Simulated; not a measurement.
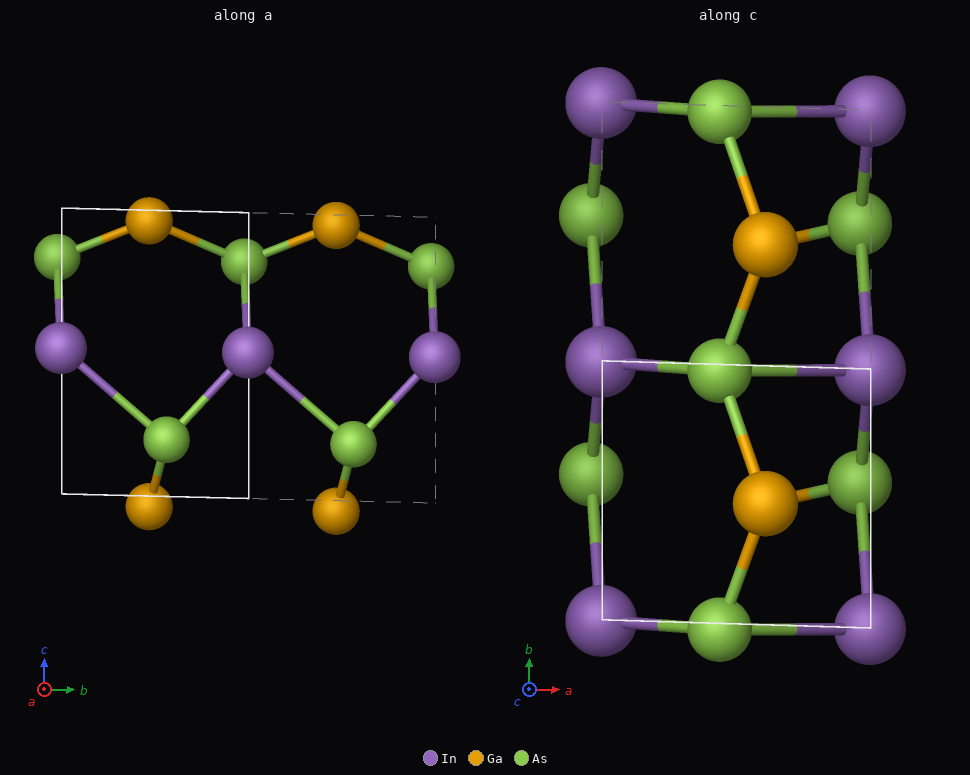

The figure gives a ball-and-stick picture of the atoms, viewed along the a axis and along the c axis. The drawing covers 1×2×1 cells, and the solid lines enclose one simulation cell.

This input was run:
```yaml
crystal:
  lattice:
    - [4.4105203337, -0.0661458337, -0.0053233536]
    - [-0.0661458337, 4.2482568047, -0.053826842]
    - [-0.0075120978, -0.0759582265, 6.4914217814]
  atoms:
    - { symbol: In, position: [-0.0037428324, -0.0042970594, 0.5103762918] }
    - { symbol: Ga, position: [0.6076200547, 0.4677455508, -0.0370300249] }
    - { symbol: As, position: [0.43722909, -0.0241009623, 0.8278411755] }
    - { symbol: As, position: [-0.0411063123, 0.560652471, 0.1988125577] }
basis:
  ecutwfc: 500
kpoints:
  mp_grid: { grid: [8, 8, 6] }
hamiltonian:
  xc: r2scan
scf:
  occupations: { method: gaussian, width: 0.03 }
output:
  forces: true
  stress: true
  eigenvalues: true
```
Run as:
```sh
dft run input.yaml --threads 2 --pin off --max-ram 5120MiB --backend cpu --events-out ev --progress --plain --runs-dir out
```

The numbers come from an electronic-structure code, DFT r2SCAN, scalar-relativistic, plane waves, PAW, using 500 eV cutoff, Brillouin-zone sampling on an 8×8×6 mesh, Gaussian smearing of 0.03 eV, no spin polarisation.

Does it come out as a metal, or with a gap?

Answer. No gap: in this calculation bands cross the Fermi level.

What pressure does the calculation give for this cell?

Answer. The computed pressure is -2.5 GPa (stretched: it would shrink). The stress isn't hydrostatic: its largest component is 4.5 GPa in size.

The model was built from a structure listed in the Materials Project. The cell was then strained or its atoms displaced on purpose. An electronic-structure calculation with the program was run on it.

At this level of theory the run's own cell isn't at rest (force components up to 2.5 eV/Å), so its distances can differ from those at equilibrium, the more so the softer the solid.

The r2SCAN single point behind this (4 atoms in its input) took 91 s on 2 threads of Arm Neoverse V1, with a peak memory of 1.1 GiB. The host was shared, and the program was a development build.
